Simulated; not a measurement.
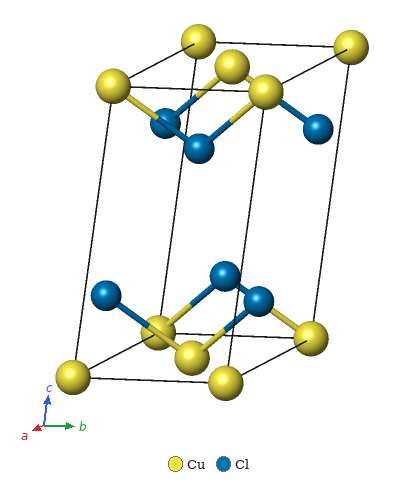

Structure drawing (ball-and-stick), viewed slightly off an axis. The conventional unit cell is drawn as a box.

The cell is given by a = 6.87 Å, b = 3.32 Å, c = 6.57 Å, α = 90.00°, β = 119.48°, γ = 90.00°.

### Read off the composition.

CuCl₂. The cell holds 2 Cu, 4 Cl, counting shared atoms by their share.

### Give the crystal system and centring.

Base-centred monoclinic.

### What space-group symmetry does the structure have?

C2/m (No. 12), with Cu on 2a and Cl on 4i.

### How many neighbours does Cl have, and of what kind?

Each Cl has two Cu in a bent arrangement at about 2.3 Å.

Provenance: a structure as deposited in the Crystallography Open Database. Earlier steps of the study may have refined or changed the cell and positions. It was set up as input for a calculation with the program.
